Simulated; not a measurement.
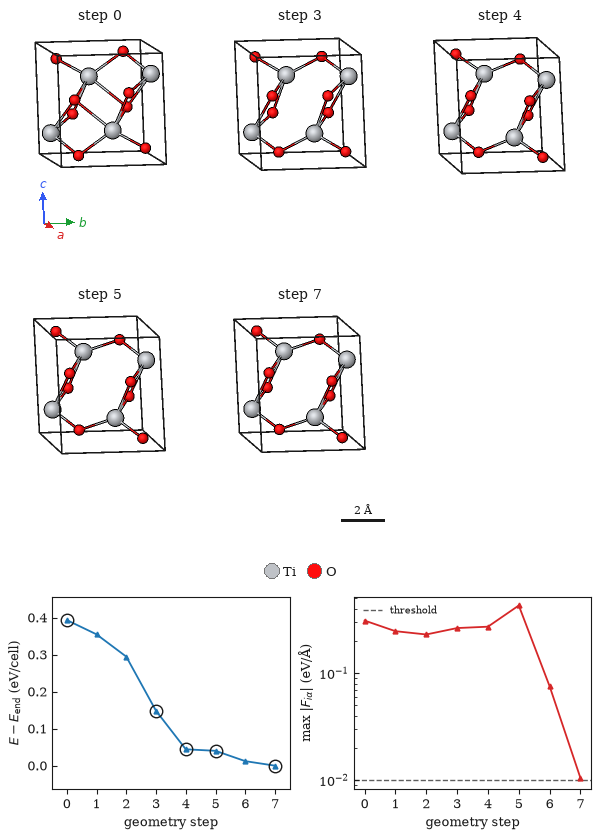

Frames of a relaxation of solid TiO2 (set up in P2_1/c), marked on the history of the run. The picture is a ball-and-stick view of the cell of the calculation, seen slightly off an axis.

Case: volume × 1.06, shape and atoms relaxed.

Theory: DFT PBE, scalar-relativistic, plane waves, PAW. Set-up: plane-wave cutoff 420 eV; k-point mesh 6 × 6 × 6; occupations gaussian; smearing width 0.02 eV; no spin polarisation; cell relaxed at fixed volume; force threshold 0.01 eV/Å; at most 30 steps.

Q: What happens along the run?

A: The run was cut off at its time limit before the relaxation converged, so the last structure is only a point on the way. After 7 geometry steps the energy has fallen by 0.393 eV per cell of the calculation. Largest force component: 0.31 eV/Å at the start, 0.01 eV/Å at the end. The pressure goes from −12.25 to 3.32 GPa. The largest moves relative to the cell, 0.52 Å, are those of O atoms. By element the largest moves are O 0.52 Å, Ti 0.27 Å. The drawn cell changes at constant volume: a 4.950 → 5.032 Å (+1.7 %), b 5.001 → 4.925 Å (−1.5 %), c 5.204 → 5.327 Å (+2.4 %), β 100.3° → 106.3°. Among the contacts that change: O–Ti 2.350 → 3.159 Å, O–Ti 2.025 → 1.892 Å, O–Ti 2.179 → 2.051 Å, Ti–Ti 3.233 → 3.132 Å. Near contacts open: O–Ti (2.35 → 3.16 Å). Among the angles between lasting bonds that change: Ti–O–Ti 109.7° → 131.8°, O–Ti–O 113.0° → 97.0°, Ti–O–Ti 145.7° → 132.1°. The space group (tolerance 0.01 Å) goes from P2_1/c (No. 14) to C2/c (No. 15). The run took 3 min on 2 threads of Arm Neoverse V2, with other jobs on the host, peak memory 0.71 GiB. From step 0 to 3: O atoms move most (0.27 Å), energy −0.245 eV per cell of the calculation. From step 3 to 4: O atoms move most (0.21 Å), energy −0.104 eV per cell of the calculation. From step 4 to 5: O atoms move most (0.10 Å), energy −4.1 meV per cell of the calculation. From step 5 to 7: O atoms move most (0.07 Å), energy −40.1 meV per cell of the calculation.
